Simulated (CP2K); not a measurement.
# TiSi: 6 runs along one coordinate

System: TiSi (Cmmm, 2 atoms in the cell).
Method: Kohn-Sham DFT of a periodic cell, PBE, GTH-PBE with UZH-TZVP basis, no spin polarisation (CP2K 2026.2).

The 6 runs differ only in the geometry, by an even scaling of the cell at fixed fractional positions. The structure derives from a Materials Project entry.

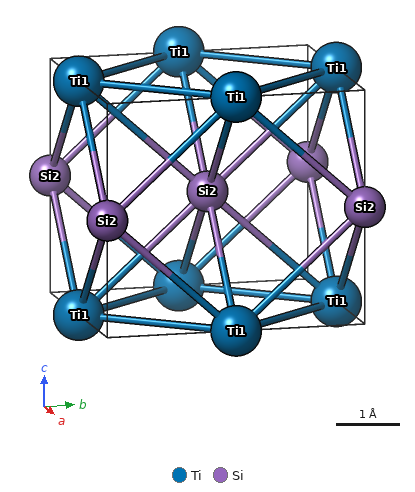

Figure 1. The structure of run 4 (ball-and-stick view of the cell 2 times as large as that of the calculation, set on its symmetry axes, seen slightly off an axis; atoms are numbered from 1 in the order of the input).

### Input of run 4
```
&GLOBAL
  PROJECT tisi_eos
  RUN_TYPE ENERGY_FORCE
  PRINT_LEVEL LOW
&END GLOBAL
&FORCE_EVAL
  METHOD QS
  STRESS_TENSOR ANALYTICAL
  &DFT
    BASIS_SET_FILE_NAME BASIS_MOLOPT_UZH
    POTENTIAL_FILE_NAME POTENTIAL_UZH
    WFN_RESTART_FILE_NAME previous-RESTART.kp
    &MGRID
      CUTOFF 450
      REL_CUTOFF 60
      NGRIDS 5
    &END MGRID
    &QS
      METHOD GPW
      EPS_DEFAULT 1.0E-10
    &END QS
    &KPOINTS
      SCHEME MONKHORST-PACK 10 10 7
      GAMMA_CENTERED T
      SYMMETRY T
      SYMMETRY_BACKEND SPGLIB
    &END KPOINTS
    &SCF
      SCF_GUESS RESTART
      EPS_SCF 1.0E-6
      MAX_SCF 100
      ADDED_MOS 13
      CHOLESKY OFF
      EPS_EIGVAL 1.0E-7
      &DIAGONALIZATION ON
        ALGORITHM STANDARD
      &END DIAGONALIZATION
      &MIXING ON
        METHOD BROYDEN_MIXING
        ALPHA 0.4
        BETA 1.5
        NBUFFER 8
      &END MIXING
      &SMEAR ON
        METHOD FERMI_DIRAC
        ELECTRONIC_TEMPERATURE [K] 580.226
      &END SMEAR
    &END SCF
    &XC
      &XC_FUNCTIONAL PBE
      &END XC_FUNCTIONAL
    &END XC
    &PRINT
      &KPOINTS ON
      &END KPOINTS
      &MULLIKEN ON
      &END MULLIKEN
      &MO ON
        ENERGIES T
        OCCUPATION_NUMBERS T
        &EACH
          QS_SCF 0
        &END EACH
        ADD_LAST NUMERIC
      &END MO
    &END PRINT
  &END DFT
  &SUBSYS
    &CELL
      A 2.8082489541 0.0000000000 0.0000000000
      B -0.4278779085 2.7754608055 0.0000000000
      C 0.0000000000 0.0000000000 3.8291263501
      PERIODIC XYZ
    &END CELL
    &COORD
      SCALED
      Ti  0.5000000000 0.5000000000 0.0000000000
      Si  0.0000000000 0.0000000000 0.5000000000
    &END COORD
    &KIND Ti
      BASIS_SET TZVP-MOLOPT-PBE-GTH-q12
      POTENTIAL GTH-PBE-q12
    &END KIND
    &KIND Si
      BASIS_SET TZVP-MOLOPT-PBE-GTH-q4
      POTENTIAL GTH-PBE-q4
    &END KIND
    &PRINT
      &ATOMIC_COORDINATES ON
      &END ATOMIC_COORDINATES
      &CELL ON
      &END CELL
      &SYMMETRY ON
      &END SYMMETRY
    &END PRINT
  &END SUBSYS
  &PRINT
    &FORCES ON
    &END FORCES
    &STRESS_TENSOR ON
    &END STRESS_TENSOR
  &END PRINT
&END FORCE_EVAL
```

Command:
```bash
OMP_NUM_THREADS=1 cp2k.psmp -i tisi_eos.inp -o tisi_eos.out
```

Run 3 differs from it as follows:
```diff
-      A 2.8082489541 0.0000000000 0.0000000000
-      B -0.4278779085 2.7754608055 0.0000000000
-      C 0.0000000000 0.0000000000 3.8291263501
+      A 2.7710492236 0.0000000000 0.0000000000
+      B -0.4222099841 2.7386954063 0.0000000000
+      C 0.0000000000 0.0000000000 3.7784034724
```

### Results, with one run withheld

```csv
run,volume per atom (Å³),"free energy per atom, from the lowest run given (meV)",pressure (GPa)
1,13.752,22.11,9.57
2,14.045,7.88,6.06
3,14.337,?,?
4,14.922,0.00,−2.68
5,15.215,7.50,−5.05
6,15.508,18.69,−7.18
```

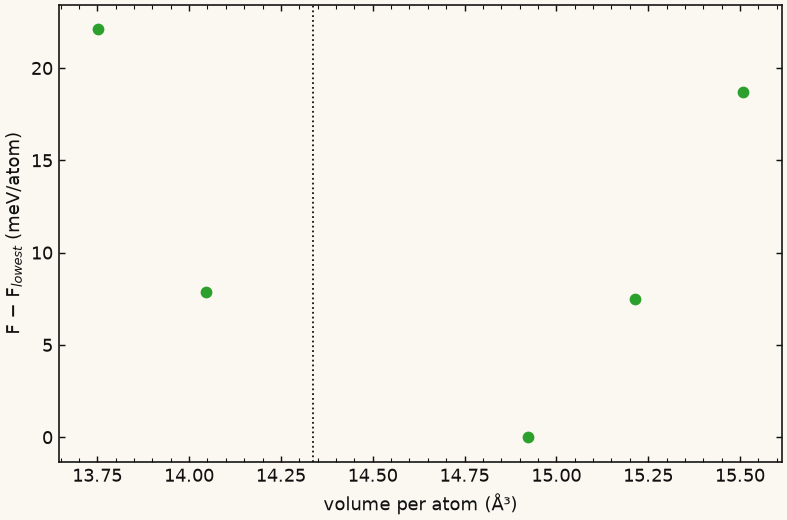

Figure 2. Free energy per atom of the runs given; the dotted line marks run 3.

What should run 3 give?

A cubic polynomial in V^(−2/3) (the Birch–Murnaghan form), fitted to the 5 runs given, misses them by at most 0.14 meV per atom. With x = V^(−2/3) − 0.16693 Å⁻², it reads F = −2.5012 − 353.87 x + 5.1012e+05 x² + 3.1916e+05 x³ (meV per atom). At run 3 it gives −0.16 meV per atom, and the run itself gives −0.02. The slope of the fit gives a pressure −dF/dV of 2.80 GPa there, and the run prints 2.85 GPa. The two needn't agree exactly: the fit is approximate, and the printed stress is taken on a finite basis. The fit has its minimum at 14.617 Å³ per atom, where V d²F/dV² gives 139 GPa. Cell shape and fractional positions are held, so this is the stiffness under even scaling; the relaxed bulk modulus wasn't computed.

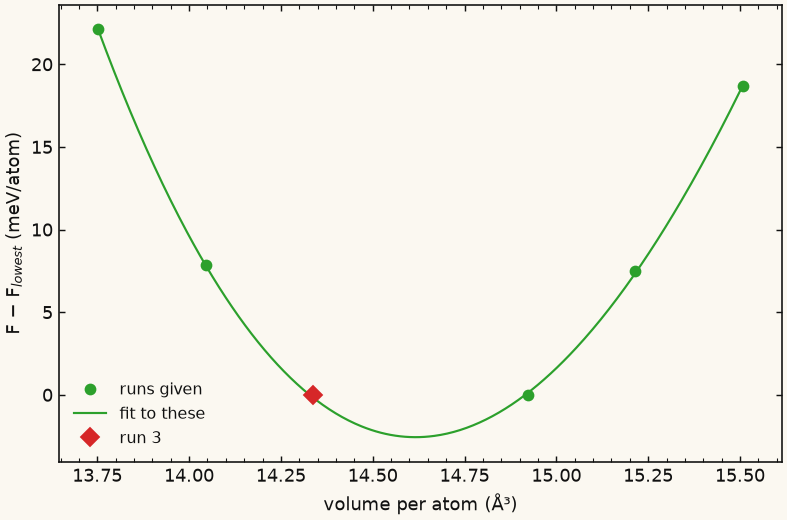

Figure 3. The fit and the withheld run.

### Some lines of the output (run 3)
```
[...]
 CELL| Volume [angstrom^3]:                                            28.674530
 CELL_REF| Volume [angstrom^3]:                                        28.674530
                        Smear method:                                FERMI_DIRAC
  Step     Update method      Time    Convergence         Total energy    Change
  Fermi energy:                                                 0.42228041755800
  Total energy:                                               -62.04135991008767
  Total energy (extrapolated to T->0):                        -62.04120052862533
 MO| E(Fermi):            0.422280 a.u.         11.490835 eV
```

Time and hardware: 6 timed runs behind this (PBE single point; inputs of 2 atoms) took 70 to 97 s of wall time each (median 91 s), on one thread of Arm Neoverse V1. The hosts were shared with other jobs.
